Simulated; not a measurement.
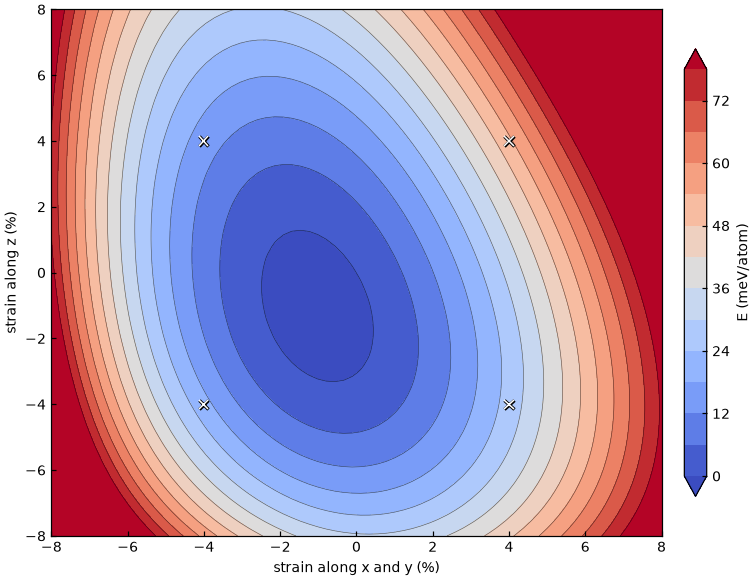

Energy landscape of NaMgF3 (Pm-3m, No. 221; 5 atoms in the cell). The cell is strained homogeneously, by one strain along x and y and another along z, with fractional coordinates fixed (x, y and z along the cube axes). First axis: strain along x and y. Second axis: strain along z. The grid has 5 × 5 points. At 4 points there is no value. Points are written as (first, second). All energies are given in meV/atom relative to the lowest grid point. The reference cell is the one listed in the database, not relaxed at this level. Method: DFT PBEsol, scalar-relativistic, plane waves, PAW. Settings: cutoff 420 eV, k-mesh 6×6×6, gaussian smearing 0.05 eV, no spin polarisation.

Drawn: filled contours, crosses at grid points without a value, one colour for all values above the top of the scale. Between grid points the surface is interpolated. 

> What does the map say about the system?

The lowest grid point is at (0 %, 0 %). The bottom of the well lies between grid points, at about (−1 %, −1 %), about 2.8 meV/atom lower on the interpolated surface. No other kind of well shows on this grid. The highest grid point, (8 %, 8 %), lies 154 meV/atom above the lowest. Round the minimum the valley is somewhat tilted: raising strain along x and y shifts the best value of strain along z downwards (coupling k₁₂/√(k₁₁k₂₂) about 0.3). The gap on the k-mesh is 5.8 eV at the lowest point and runs from 4.9 to 7.1 eV over the map.
